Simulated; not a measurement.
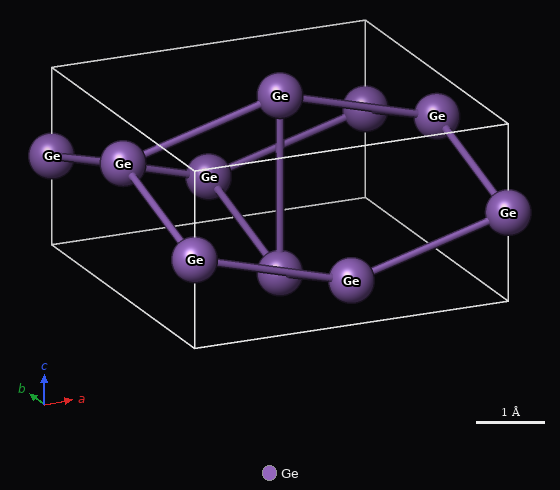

Lattice vibrations of solid Ge, space group I4₁/amd (No. 141), at the zone centre. The picture is a ball-and-stick view of the conventional cell (2 times the calculation's cell), seen from a free direction. Lengths and directions refer to the drawn axes.

Computed with an electronic-structure code, DFT PBEsol, scalar-relativistic, plane waves, PAW. (plane-wave cutoff 420 eV; k-point mesh 16 × 16 × 16; occupations fermi dirac; smearing width 0.15 eV; no spin polarisation)

The frequencies depend somewhat on the k-mesh and the smearing.

> Which optical modes does it have, at what frequencies, and is it stable there?

The calculation's cell holds 2 atoms, so there are 3 optical modes, in 2 levels. The optical modes span B₁g + E_g. No level is unstable.

```csv
level,symmetry,frequency (cm⁻¹),activity
1,B₁g,71,Raman-active
2,E_g,174,Raman-active
```

The modes drawn as arrows (one member of each degenerate set):

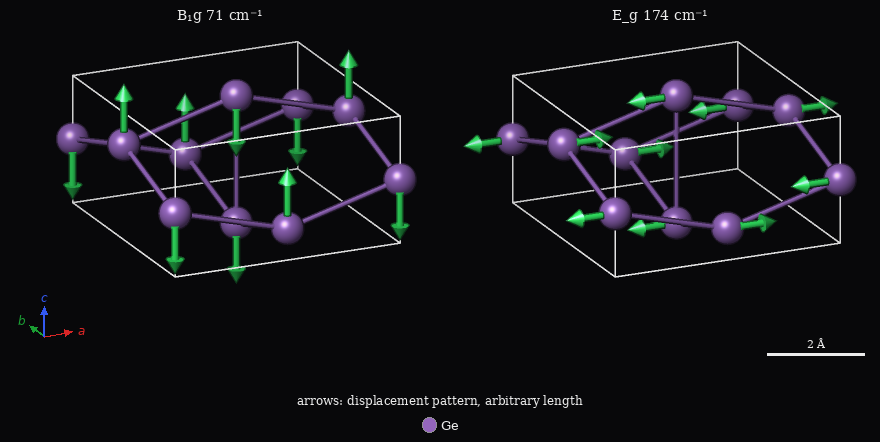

The PBEsol phonon run behind this took 1.8 min of wall time on one thread of Arm Neoverse V2, with a peak memory of 1.5 GiB. Launch command: `dft run input.yaml --threads 1 --pin off --max-ram 4096MiB --backend cpu --events-out ev --progress --plain --runs-dir out`. The host was shared, so the time is rough. The program was a development build.
